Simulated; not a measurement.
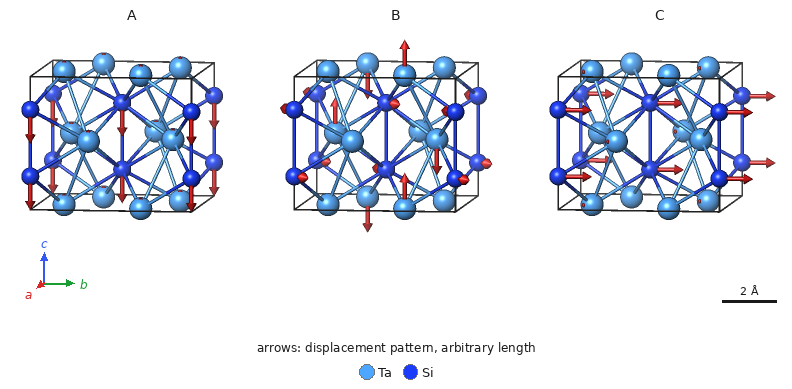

Three optical modes of a crystal of Ta2Si at the zone centre, in no order (one member of each degenerate set). Displacements are drawn as red arrows; their common scale and sign are arbitrary. The picture is a ball-and-stick view of the conventional cell (2 times the calculation's cell), seen from a free direction. Lengths and directions refer to the drawn axes.

Theory: DFT LDA, scalar-relativistic, plane waves, PAW. Set-up: plane-wave cutoff 420 eV; k-point mesh 10 × 10 × 10; occupations fermi dirac; smearing width 0.15 eV; no spin polarisation.

The frequencies depend somewhat on the k-mesh and the smearing.

Order them from the lowest to the highest frequency (imaginary ones first).

Answer. B (117 cm⁻¹), A (313 cm⁻¹), C (425 cm⁻¹). B, E_g: Atoms of one kind move against one another, with no net shift of any sublattice; the kinetic energy is shared as Ta 94 %, Si 6 %. A, A₂u: The Si sublattice moves against the Ta sublattice, along c; the kinetic energy is shared as Si 93 %, Ta 7 %. C, E_u: It stretches the Si–Ta bonds (2.60 Å); the kinetic energy is shared as Si 89 %, Ta 11 %. The crystal is metallic in this run.

A run of the LDA phonon calculation behind this took 8.9 min on 2 threads of AMD EPYC 7R43 (Zen 3), with a peak memory of 4.7 GiB. Launch command: `dft run input.yaml --threads 2 --pin off --max-ram 7168MiB --backend cpu --events-out ev --progress --plain --runs-dir out`. The host was shared, and the program was a development build.
